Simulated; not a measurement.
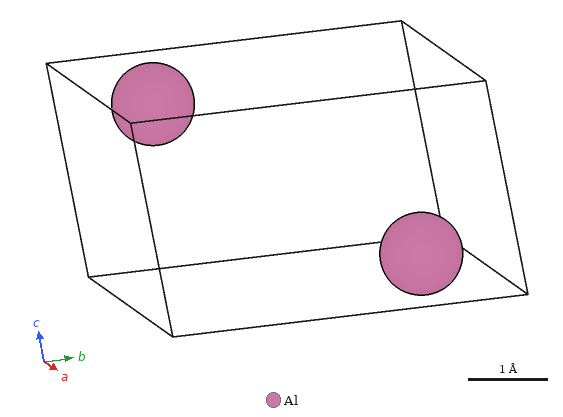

Crystal structure, ball-and-stick style, seen slightly off an axis. Lines trace the edges of the conventional unit cell.

Q: Give the number of atoms in the outlined cell.

A: 2 (aluminium), counting shared atoms by their share.

Q: Give the crystal system and centring.

A: Primitive monoclinic.

Q: Which of the 230 space groups is it?

A: P2_1/m (No. 11), with Al on 2e.

The model was built from a structure listed in the Materials Project. The cell was then strained or its atoms displaced on purpose. It was the input of a calculation with the program.

Run time: the LDA single point behind this (2 atoms in its input) took 11 s of wall time on one thread (processor not recorded). The program was a development build.
